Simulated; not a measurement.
# Te₂Pt: a line through a two-coordinate scan

Aim: follow the energy of Te₂Pt (P-3m1, No. 164; 3 atoms in the cell) along one coordinate, shift of Te1 along [0 0 1], with the other held at volume per atom at fixed shape = 22.97 Å³.

Computed with an electronic-structure code (DFT PBEsol, scalar-relativistic, plane waves, PAW, unless a step's input says otherwise).

### 1 The system as given

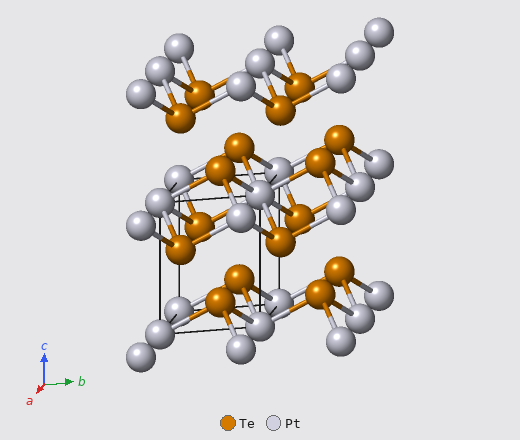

The starting structure, seen slightly off an axis (tellurium orange, platinum light grey). 2×2×2 cells are drawn. Atoms on the faces are drawn again on the opposite ones.

Structure file:

```
Te Pt
1.0
     4.04457    0.00000    0.00000
    -2.02228    3.50270    0.00000
     0.00000    0.00000    5.13743
Te Pt
2 1
Direct
  0.33333 0.66667 0.26203
  0.66667 0.33333 0.73797
  0.00000 0.00000 0.00000
```

This cell was relaxed beforehand with the same method: volume 24.26 Å³/atom, gap on the mesh none (metal).

### 2 What is varied

Atoms count from 1 in the order of the input.

The energy is mapped over a free internal coordinate and the cell.

- shift of Te1 along [0 0 1], its symmetry partners moved as symmetry demands (measured in the relaxed cell): 7 values from −0.323 to 0.323 Å
- volume per atom at fixed shape: 7 values from 22.32 to 26.20 Å³

Nothing else is relaxed (all other coordinates fixed). Energies count from the relaxed crystal. Points are written as (first, second).

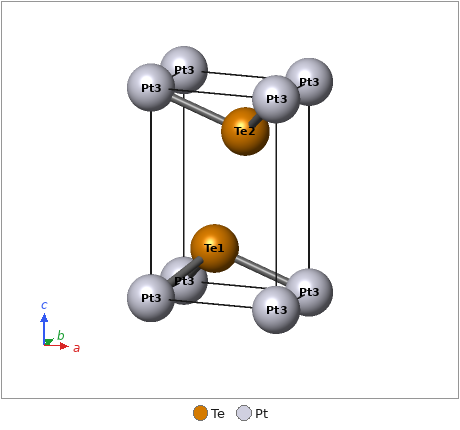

The geometry at (−0.323 Å, 22.97 Å³). Rings mark the moved atoms.

### 3 The run at (−0.323 Å, 22.97 Å³)

Contents of input.yaml:

```yaml
crystal:
  lattice:
    - [3.9713711423, 0.0, 0.0]
    - [-1.9856855712, 3.4393082971, 0.0]
    - [0.0, 0.0, 5.0444513971]
  atoms:
    - { symbol: Te, position: [0.3333333333, 0.6666666667, 0.1991552144] }
    - { symbol: Te, position: [0.6666666667, 0.3333333333, 0.8008447856] }
    - { symbol: Pt, position: [0.0, 0.0, 0.0] }
basis:
  ecutwfc: 420
kpoints:
  mp_grid: { grid: [12, 12, 8] }
hamiltonian:
  xc: pbesol
scf:
  occupations: { method: gaussian, width: 0.15 }
output:
  forces: true
  stress: true
  eigenvalues: true
```

Started as:

```sh
> dft run input.yaml --threads 1 --pin off --max-ram 2048MiB --backend cpu --events-out ev --progress --plain --runs-dir out
```

What it wrote (excerpt; [...] marks lines left out):

```text
Warning: RAYON_NUM_THREADS=1 ignored (pool sized by the plan → 1); use --threads N
[...]
Pseudopotentials: kind: paw
Pseudopotential: Te, paw, valence charge 16, recommended cutoff 420 eV (normal), Te.paw
Pseudopotential: Pt, paw, valence charge 18, recommended cutoff 420 eV (normal), Pt.paw
Functional definition: PBEsol
[...]
Crystal: 3 atoms, lattice volume = 68.901 Å³
Basis set: ecut = 420 eV, 1397 PW (Γ), exchange–correlation on 54×54×72 points (8 copies of the dense FFT grid, shifted against one another)
Bands: 30, of which v1, the nominal top of the filled ones, is band 25 counted from 1 (24 counted from 0)
Symmetry: 12 space group operations
Space group: P-3m1 (ITA 164), of the structure as read, at distance tolerance 4.1e-5 Å
k-points: 131 of 1152
[...]
SCF iter   1: F=—  HF=-26186.145653 eV  |F-HF|=—  |Δ(HF+E_count)|=         —  Δρ=5.26e-3  dr2=3.51e-2  ethr=1.77e-3  ⟨swp⟩=6.2  Hψ=16829  notcnv=0
[...]
SCF iter   8: F=-26186.134486 eV  HF=-26186.134486 eV  |F-HF|=5.31e-9  |Δ(HF+E_count)|=   5.84e-8  Δρ=3.90e-6  dr2=1.80e-8  ethr=2.00e-10  ⟨swp⟩=7.4  Hψ=15008  notcnv=0
[...]
SCF converged after 8 iterations
Free energy (F): -26186.134486 eV
[...]
E sigma→0 (E₀):  -26186.131438 eV
Entropy (-TS):   -0.006096 eV (-2.032 meV/atom)
Fermi energy:    15.451922 eV
[...]
--- Forces (eV/Å), atoms counted from 1 ---
  atom   1  Te    -0.00000000     0.00000000     5.33263956
  atom   2  Te     0.00000000    -0.00000000    -5.33263956
  atom   3  Pt     0.00000000    -0.00000000     0.00000000
[...]
--- Stress (GPa, compression-positive) ---
       35.698783       0.000000      -0.000000
        0.000000      35.698783       0.000000
       -0.000000       0.000000      23.500898
  P = ⅓ Tr σ = 31.6328 GPa (316.328 kbar)
--- Band table (eV; the first three rows and the last of 131) ---
[...]
```

It took 11 s on 1 thread of Arm Neoverse V2, shared host; peak memory 0.47 GiB.

Energy on the map's scale: 649 meV/atom.

### 4 Grid point (−0.215 Å, 22.97 Å³)

Contents of input.yaml:

```yaml
crystal:
  lattice:
    - [3.9713711423, 0.0, 0.0]
    - [-1.9856855712, 3.4393082971, 0.0]
    - [0.0, 0.0, 5.0444513971]
  atoms:
    - { symbol: Te, position: [0.3333333333, 0.6666666667, 0.2201190139] }
    - { symbol: Te, position: [0.6666666667, 0.3333333333, 0.7798809861] }
    - { symbol: Pt, position: [0.0, 0.0, 0.0] }
basis:
  ecutwfc: 420
kpoints:
  mp_grid: { grid: [12, 12, 8] }
hamiltonian:
  xc: pbesol
scf:
  occupations: { method: gaussian, width: 0.15 }
output:
  forces: true
  stress: true
  eigenvalues: true
  write_density: true
  write_potential: true
  elf: true
  volumetric_format: npy
```

Started as:

```sh
> dft run input.yaml --threads 1 --pin off --max-ram 2048MiB --backend cpu --events-out ev --progress --plain --runs-dir out
```

What it wrote (excerpt; [...] marks lines left out):

```text
[...]
SCF converged after 6 iterations
Free energy (F): -26187.092582 eV
[...]
E sigma→0 (E₀):  -26187.085706 eV
Entropy (-TS):   -0.013753 eV (-4.584 meV/atom)
Fermi energy:    15.355090 eV
[...]
--- Forces (eV/Å), atoms counted from 1 ---
  atom   1  Te    -0.00000000     0.00000000     3.79330877
  atom   2  Te     0.00000000    -0.00000000    -3.79330877
  atom   3  Pt    -0.00000000     0.00000000     0.00000000
[...]
--- Stress (GPa, compression-positive) ---
       23.657115       0.000000      -0.000000
       -0.000000      23.657115       0.000000
       -0.000000       0.000000      18.216658
  P = ⅓ Tr σ = 21.8436 GPa (218.436 kbar)
--- Band table (eV; the first three rows and the last of 131) ---
[...]
```

Wall time 14 s (1 thread of Arm Neoverse V2, shared host); peak memory 0.46 GiB.

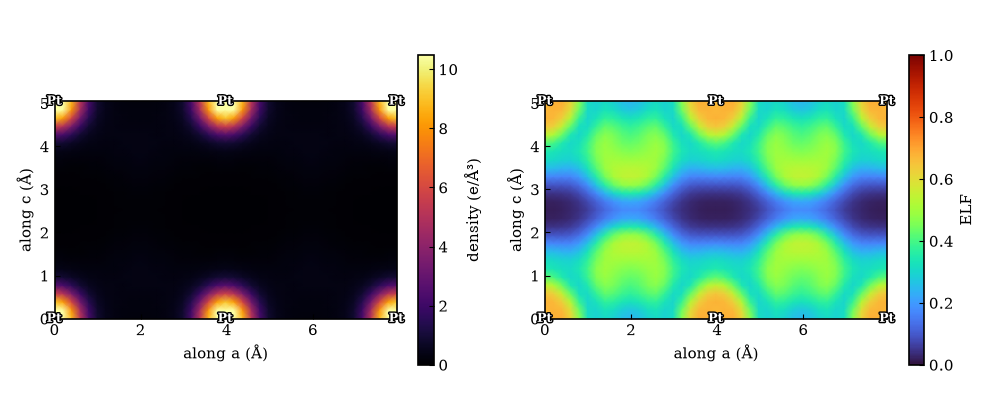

Density (left) and ELF (right) in the ac plane at y = 0.000 (fractional), which holds Pt. Only atoms in the plane are labelled; the density scale stops at 10.48 e/Å³. Both are smooth PAW fields of the valence electrons: close to the nuclei they are not physical.

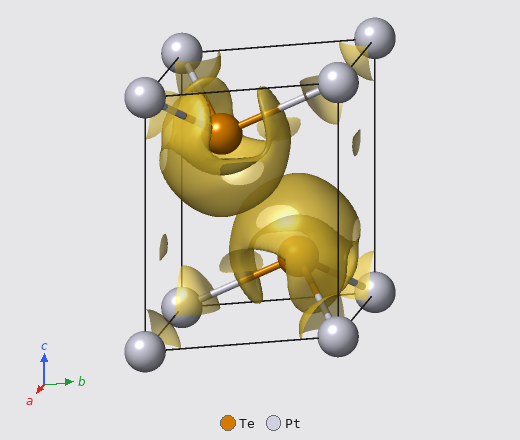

Surface of ELF = 0.51, a little under the main maxima, drawn in one cell.

Maxima of ELF outside the ion cores: 0.75 beside Te, off the lines to its neighbours, 1.2 Å from Te; 0.57 on the Te–Pt line, 1.1 Å from Te.

That is 329 meV/atom from the zero.

### 5 The run at (−0.108 Å, 22.97 Å³)

input.yaml: that of step 4 with these lines changed.

```diff
@@ -6,4 +6,4 @@
   atoms:
-    - { symbol: Te, position: [0.3333333333, 0.6666666667, 0.2201190139] }
-    - { symbol: Te, position: [0.6666666667, 0.3333333333, 0.7798809861] }
+    - { symbol: Te, position: [0.3333333333, 0.6666666667, 0.2410633485] }
+    - { symbol: Te, position: [0.6666666667, 0.3333333333, 0.7589366515] }
     - { symbol: Pt, position: [0.0, 0.0, 0.0] }
```

Started as:

```sh
> dft run input.yaml --threads 1 --pin off --max-ram 2048MiB --backend cpu --events-out ev --progress --plain --runs-dir out
```

What it wrote (excerpt; [...] marks lines left out):

```text
[...]
SCF converged after 6 iterations
Free energy (F): -26187.720553 eV
[...]
E sigma→0 (E₀):  -26187.714018 eV
Entropy (-TS):   -0.013070 eV (-4.357 meV/atom)
Fermi energy:    15.140925 eV
[...]
--- Forces (eV/Å), atoms counted from 1 ---
  atom   1  Te    -0.00000000     0.00000000     2.13758898
  atom   2  Te     0.00000000    -0.00000000    -2.13758898
  atom   3  Pt     0.00000000    -0.00000000     0.00000000
[...]
--- Stress (GPa, compression-positive) ---
       14.283538      -0.000000      -0.000000
       -0.000000      14.283538       0.000000
       -0.000000       0.000000      11.617229
  P = ⅓ Tr σ = 13.3948 GPa (133.948 kbar)
--- Band table (eV; the first three rows and the last of 131) ---
[...]
```

Wall time 14 s (1 thread of Arm Neoverse V2, shared host); peak memory 0.46 GiB.

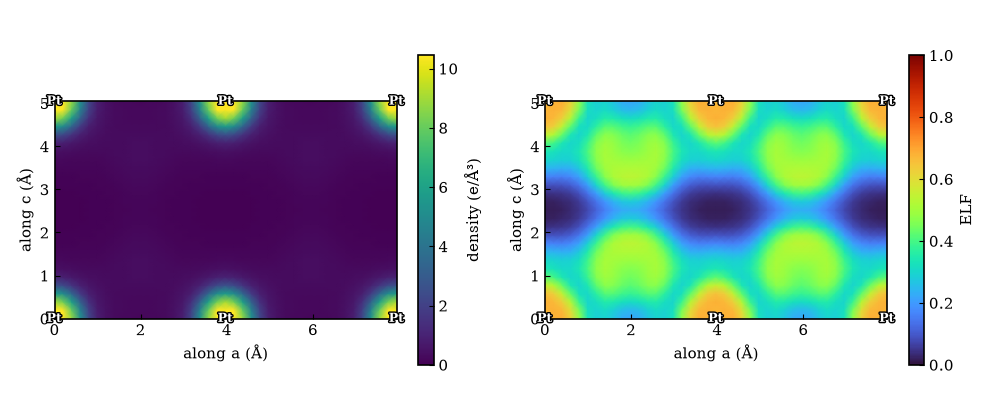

Density (left) and ELF (right) in the ac plane at y = 0.000 (fractional), which holds Pt. Only atoms in the plane are labelled; the density scale stops at 10.45 e/Å³. Both are smooth PAW fields of the valence electrons: close to the nuclei they are not physical.

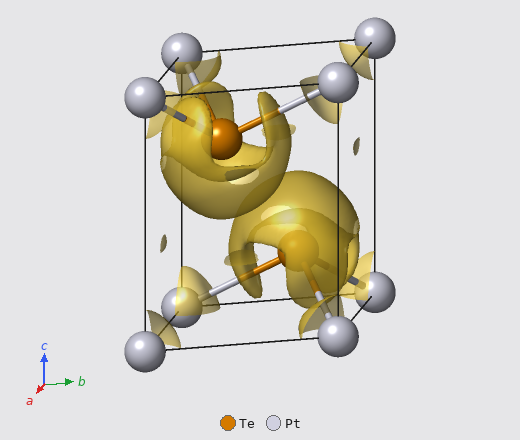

Surface of ELF = 0.52, a little under the main maxima, drawn in one cell.

Outside the cores ELF peaks at 0.73 beside Te, off the lines to its neighbours, 1.3 Å from Te; 0.58 on the Te–Pt line, 1.2 Å from Te.

That is 120 meV/atom from the zero.

### 6 Variant: mixing.algorithm broyden, mixing.beta 0.1, mixing.ndim 2, n_extra_bands 8

input.yaml: that of step 5 with these lines changed.

```diff
@@ -17,9 +17,7 @@
   occupations: { method: gaussian, width: 0.15 }
+  mixing: { algorithm: broyden, beta: 0.1, ndim: 2 }
+  n_extra_bands: 8
 output:
   forces: true
+  eigenvalues: true
   stress: true
-  eigenvalues: true
-  write_density: true
-  write_potential: true
-  elf: true
-  volumetric_format: npy
```

Started as:

```sh
> dft run input.yaml --threads 1 --pin off --max-ram 2048MiB --backend cpu --events-out ev --progress --plain --runs-dir out
```

What it wrote (excerpt; [...] marks lines left out):

```text
Warning: RAYON_NUM_THREADS=1 ignored (pool sized by the plan → 1); use --threads N
scf.n_extra_bands = 8 over 25 filled bands (N_el = 50.0): the run solves 33 bands
[...]
Pseudopotentials: kind: paw
Pseudopotential: Te, paw, valence charge 16, recommended cutoff 420 eV (normal), Te.paw
Pseudopotential: Pt, paw, valence charge 18, recommended cutoff 420 eV (normal), Pt.paw
Functional definition: PBEsol
[...]
Crystal: 3 atoms, lattice volume = 68.901 Å³
Basis set: ecut = 420 eV, 1397 PW (Γ), exchange–correlation on 54×54×72 points (8 copies of the dense FFT grid, shifted against one another)
Bands: 33, of which v1, the nominal top of the filled ones, is band 25 counted from 1 (24 counted from 0)
Symmetry: 12 space group operations
Space group: P-3m1 (ITA 164), of the structure as read, at distance tolerance 4.1e-5 Å
k-points: 131 of 1152
[...]
SCF iter  12: F=-26187.720553 eV  HF=-26187.720553 eV  |F-HF|=4.00e-8  |Δ(HF+E_count)|=   3.80e-8  Δρ=1.15e-5  dr2=8.07e-8  ethr=2.00e-10  ⟨swp⟩=8.6  Hψ=16953  notcnv=0
[...]
SCF converged after 12 iterations
Stability not checked: this state was not tested for a lower state beside it, because the mixer in use, unlike msr1, does not test its closes by its own steps (another_mixer; see scf.mixing.algorithm and scf.lower_state_search)
Free energy (F): -26187.720553 eV
[...]
E sigma→0 (E₀):  -26187.714018 eV
Entropy (-TS):   -0.013070 eV (-4.357 meV/atom)
Fermi energy:    15.141014 eV
[...]
--- Forces (eV/Å), atoms counted from 1 ---
  atom   1  Te    -0.00000000     0.00000000     2.13761254
  atom   2  Te     0.00000000    -0.00000000    -2.13761254
  atom   3  Pt     0.00000000     0.00000000     0.00000000
[...]
--- Stress (GPa, compression-positive) ---
       14.283586      -0.000000      -0.000000
       -0.000000      14.283586       0.000000
       -0.000000       0.000000      11.617346
  P = ⅓ Tr σ = 13.3948 GPa (133.948 kbar)
--- Band table (eV; the first three rows and the last of 131) ---
[...]
```

Run time: 15 s. Hardware: 1 thread of Arm Neoverse V2, shared host; peak memory 0.48 GiB.

| run | ending | energy change | pressure (GPa) | gap (eV) | force (eV/Å) | cycles | time |
| --- | --- | --- | --- | --- | --- | --- | --- |
| step 5 | converged | 0 | 13.4 | 0.00 | 2.14 | 6 | 14 s (other work) |
| variant | converged | 0.0 meV/atom | 13.4 | 0.00 | 2.14 | 12 | 15 s |

With the changed mixing and band count the energy agrees within 0.5 meV/atom.

### 7 Point (0.000 Å, 22.97 Å³)

Contents of input.yaml:

```yaml
crystal:
  lattice:
    - [3.9713711423, 0.0, 0.0]
    - [-1.9856855712, 3.4393082971, 0.0]
    - [0.0, 0.0, 5.0444513971]
  atoms:
    - { symbol: Te, position: [0.3333333333, 0.6666666667, 0.2620271481] }
    - { symbol: Te, position: [0.6666666667, 0.3333333333, 0.7379728519] }
    - { symbol: Pt, position: [0.0, 0.0, 0.0] }
basis:
  ecutwfc: 420
kpoints:
  mp_grid: { grid: [12, 12, 8] }
hamiltonian:
  xc: pbesol
scf:
  occupations: { method: gaussian, width: 0.15 }
output:
  forces: true
  stress: true
  eigenvalues: true
```

Started as:

```sh
> dft run input.yaml --threads 1 --pin off --max-ram 2048MiB --backend cpu --events-out ev --progress --plain --runs-dir out
```

What it wrote (excerpt; [...] marks lines left out):

```text
Warning: RAYON_NUM_THREADS=1 ignored (pool sized by the plan → 1); use --threads N
[...]
Pseudopotentials: kind: paw
Pseudopotential: Te, paw, valence charge 16, recommended cutoff 420 eV (normal), Te.paw
Pseudopotential: Pt, paw, valence charge 18, recommended cutoff 420 eV (normal), Pt.paw
Functional definition: PBEsol
[...]
Crystal: 3 atoms, lattice volume = 68.901 Å³
Basis set: ecut = 420 eV, 1397 PW (Γ), exchange–correlation on 54×54×72 points (8 copies of the dense FFT grid, shifted against one another)
Bands: 30, of which v1, the nominal top of the filled ones, is band 25 counted from 1 (24 counted from 0)
Symmetry: 12 space group operations
Space group: P-3m1 (ITA 164), of the structure as read, at distance tolerance 4.1e-5 Å
k-points: 131 of 1152
[...]
SCF iter   1: F=—  HF=-26188.006886 eV  |F-HF|=—  |Δ(HF+E_count)|=         —  Δρ=4.97e-3  dr2=1.88e-2  ethr=1.77e-3  ⟨swp⟩=5.9  Hψ=16362  notcnv=0
[...]
SCF iter   7: F=-26188.001968 eV  HF=-26188.001968 eV  |F-HF|=4.58e-9  |Δ(HF+E_count)|=   3.07e-8  Δρ=4.03e-6  dr2=1.82e-8  ethr=2.00e-10  ⟨swp⟩=8.0  Hψ=17149  notcnv=0
[...]
SCF converged after 7 iterations
Free energy (F): -26188.001968 eV
[...]
E sigma→0 (E₀):  -26187.994722 eV
Entropy (-TS):   -0.014493 eV (-4.831 meV/atom)
Fermi energy:    14.938027 eV
[...]
--- Forces (eV/Å), atoms counted from 1 ---
  atom   1  Te    -0.00000000     0.00000000     0.57267231
  atom   2  Te     0.00000000    -0.00000000    -0.57267231
  atom   3  Pt    -0.00000000    -0.00000000     0.00000000
[...]
--- Stress (GPa, compression-positive) ---
        7.514887      -0.000000      -0.000000
       -0.000000       7.514887       0.000000
       -0.000000       0.000000       5.521165
  P = ⅓ Tr σ = 6.8503 GPa (68.503 kbar)
--- Band table (eV; the first three rows and the last of 131) ---
[...]
```

Wall time 11 s (1 thread of Arm Neoverse V2, shared host); peak memory 0.47 GiB.

That is 26 meV/atom from the zero.

### 8 Grid point (0.108 Å, 22.97 Å³)

Contents of input.yaml:

```yaml
crystal:
  lattice:
    - [3.9713711423, 0.0, 0.0]
    - [-1.9856855712, 3.4393082971, 0.0]
    - [0.0, 0.0, 5.0444513971]
  atoms:
    - { symbol: Te, position: [0.3333333333, 0.6666666667, 0.2829909477] }
    - { symbol: Te, position: [0.6666666667, 0.3333333333, 0.7170090523] }
    - { symbol: Pt, position: [0.0, 0.0, 0.0] }
basis:
  ecutwfc: 420
kpoints:
  mp_grid: { grid: [12, 12, 8] }
hamiltonian:
  xc: pbesol
scf:
  occupations: { method: gaussian, width: 0.15 }
output:
  forces: true
  stress: true
  eigenvalues: true
  write_density: true
  write_potential: true
  elf: true
  volumetric_format: npy
```

Started as:

```sh
> dft run input.yaml --threads 1 --pin off --max-ram 2048MiB --backend cpu --events-out ev --progress --plain --runs-dir out
```

What it wrote (excerpt; [...] marks lines left out):

```text
Warning: RAYON_NUM_THREADS=1 ignored (pool sized by the plan → 1); use --threads N
[...]
Pseudopotentials: kind: paw
Pseudopotential: Te, paw, valence charge 16, recommended cutoff 420 eV (normal), Te.paw
Pseudopotential: Pt, paw, valence charge 18, recommended cutoff 420 eV (normal), Pt.paw
Functional definition: PBEsol
[...]
Crystal: 3 atoms, lattice volume = 68.901 Å³
Basis set: ecut = 420 eV, 1397 PW (Γ), exchange–correlation on 54×54×72 points (8 copies of the dense FFT grid, shifted against one another)
Bands: 30, of which v1, the nominal top of the filled ones, is band 25 counted from 1 (24 counted from 0)
Symmetry: 12 space group operations
Space group: P-3m1 (ITA 164), of the structure as read, at distance tolerance 4.1e-5 Å
k-points: 131 of 1152
[...]
SCF iter   1: F=—  HF=-26187.985887 eV  |F-HF|=—  |Δ(HF+E_count)|=         —  Δρ=5.25e-3  dr2=2.17e-2  ethr=1.77e-3  ⟨swp⟩=5.9  Hψ=16308  notcnv=0
[...]
SCF iter   7: F=-26187.980207 eV  HF=-26187.980207 eV  |F-HF|=2.12e-9  |Δ(HF+E_count)|=   3.72e-8  Δρ=3.91e-6  dr2=1.61e-8  ethr=2.00e-10  ⟨swp⟩=11.9  Hψ=28145  notcnv=0
[...]
SCF converged after 7 iterations
Free energy (F): -26187.980207 eV
[...]
E sigma→0 (E₀):  -26187.973137 eV
Entropy (-TS):   -0.014138 eV (-4.713 meV/atom)
Fermi energy:    14.793446 eV
[...]
--- Forces (eV/Å), atoms counted from 1 ---
  atom   1  Te     0.00000000    -0.00000000    -0.74109487
  atom   2  Te    -0.00000000     0.00000000     0.74109487
  atom   3  Pt    -0.00000000     0.00000000     0.00000000
[...]
--- Stress (GPa, compression-positive) ---
        3.049158      -0.000000      -0.000000
       -0.000000       3.049158       0.000000
       -0.000000       0.000000       1.184070
  P = ⅓ Tr σ = 2.4275 GPa (24.275 kbar)
--- Band table (eV; the first three rows and the last of 131) ---
[...]
```

Run time: 15 s. Hardware: 1 thread of Arm Neoverse V2, shared host; peak memory 0.46 GiB.

That is 33 meV/atom from the zero.

### 9 The run at (0.323 Å, 22.97 Å³)

Contents of input.yaml:

```yaml
crystal:
  lattice:
    - [3.9713711423, 0.0, 0.0]
    - [-1.9856855712, 3.4393082971, 0.0]
    - [0.0, 0.0, 5.0444513971]
  atoms:
    - { symbol: Te, position: [0.3333333333, 0.6666666667, 0.3248990818] }
    - { symbol: Te, position: [0.6666666667, 0.3333333333, 0.6751009182] }
    - { symbol: Pt, position: [0.0, 0.0, 0.0] }
basis:
  ecutwfc: 420
kpoints:
  mp_grid: { grid: [12, 12, 8] }
hamiltonian:
  xc: pbesol
scf:
  occupations: { method: gaussian, width: 0.15 }
output:
  forces: true
  stress: true
  eigenvalues: true
```

Started as:

```sh
> dft run input.yaml --threads 1 --pin off --max-ram 2048MiB --backend cpu --events-out ev --progress --plain --runs-dir out
```

What it wrote (excerpt; [...] marks lines left out):

```text
Warning: RAYON_NUM_THREADS=1 ignored (pool sized by the plan → 1); use --threads N
[...]
Pseudopotentials: kind: paw
Pseudopotential: Te, paw, valence charge 16, recommended cutoff 420 eV (normal), Te.paw
Pseudopotential: Pt, paw, valence charge 18, recommended cutoff 420 eV (normal), Pt.paw
Functional definition: PBEsol
[...]
Crystal: 3 atoms, lattice volume = 68.901 Å³
Basis set: ecut = 420 eV, 1397 PW (Γ), exchange–correlation on 54×54×72 points (8 copies of the dense FFT grid, shifted against one another)
Bands: 30, of which v1, the nominal top of the filled ones, is band 25 counted from 1 (24 counted from 0)
Symmetry: 12 space group operations
Space group: P-3m1 (ITA 164), of the structure as read, at distance tolerance 4.1e-5 Å
k-points: 131 of 1152
[...]
SCF iter   1: F=—  HF=-26187.119628 eV  |F-HF|=—  |Δ(HF+E_count)|=         —  Δρ=6.46e-3  dr2=3.52e-2  ethr=1.77e-3  ⟨swp⟩=6.0  Hψ=16537  notcnv=0
[...]
SCF iter   7: F=-26187.111730 eV  HF=-26187.111730 eV  |F-HF|=1.65e-8  |Δ(HF+E_count)|=   1.22e-8  Δρ=4.23e-6  dr2=2.36e-8  ethr=2.00e-10  ⟨swp⟩=7.5  Hψ=16999  notcnv=0
[...]
SCF converged after 7 iterations
Free energy (F): -26187.111730 eV
[...]
E sigma→0 (E₀):  -26187.104283 eV
Entropy (-TS):   -0.014894 eV (-4.965 meV/atom)
Fermi energy:    14.664862 eV
[...]
--- Forces (eV/Å), atoms counted from 1 ---
  atom   1  Te     0.00000000    -0.00000000    -3.49105947
  atom   2  Te    -0.00000000     0.00000000     3.49105947
  atom   3  Pt    -0.00000000     0.00000000     0.00000000
[...]
--- Stress (GPa, compression-positive) ---
        1.375894      -0.000000      -0.000000
       -0.000000       1.375894       0.000000
       -0.000000       0.000000      -0.060917
  P = ⅓ Tr σ = 0.8970 GPa (8.970 kbar)
--- Band table (eV; the first three rows and the last of 131) ---
[...]
```

It took 10 s on 1 thread of Arm Neoverse V2, shared host; peak memory 0.47 GiB.

Energy on the map's scale: 323 meV/atom.

### 10 The line in numbers

| shift of Te1 along [0 0 1], its symmetry partners moved as symmetry demands (measured in the relaxed cell) (Å) | step | energy (meV/atom) | slope (meV/atom per Å) | pressure (GPa) | largest force on an atom (eV/Å) |
| --- | --- | --- | --- | --- | --- |
| −0.323 | 3 | 649 | −3491 | 31.6 | 5.33 |
| −0.215 | 4 | 329 | −2483 | 21.8 | 3.79 |
| −0.108 | 5 | 120 | −1399 | 13.4 | 2.14 |
| 0.000 | 7 | 26 | −375 | 6.8 | 0.57 |
| 0.108 | 8 | 33 | 485 | 2.4 | 0.74 |
| 0.215 | – | 130 | 1324 | 0.4 | 2.02 |
| 0.323 | 9 | 323 | 2285 | 0.9 | 3.49 |

Energies count from the relaxed crystal. Rows without a step come from runs not printed here or follow by symmetry. Slopes come from the forces and the stress, not from differences of energies.

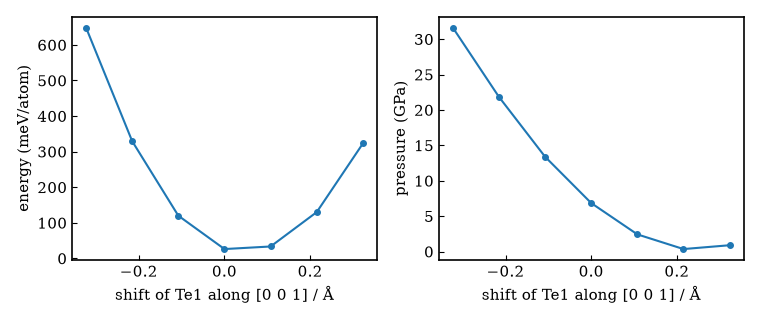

Energy and pressure along the line.

| run | outcome |
| --- | --- |
| step 6, run with mixing.algorithm broyden, mixing.beta 0.1, mixing.ndim 2, n_extra_bands 8 (against step 5) | 0.0 meV/atom |

The lowest point of the line is at 0.000 Å, 26 meV/atom from the zero. Energies and slopes round the minimum, fitted together, put the minimum at 0.0447 Å, with a curvature of about 8100 meV/atom per Å². The highest point, at −0.323 Å, lies 622 meV/atom above the lowest. This is one cut through a surface in two coordinates; the map's lowest point lies off it. Spin-orbit coupling is left out, which matters for the bands of Pt, Te.
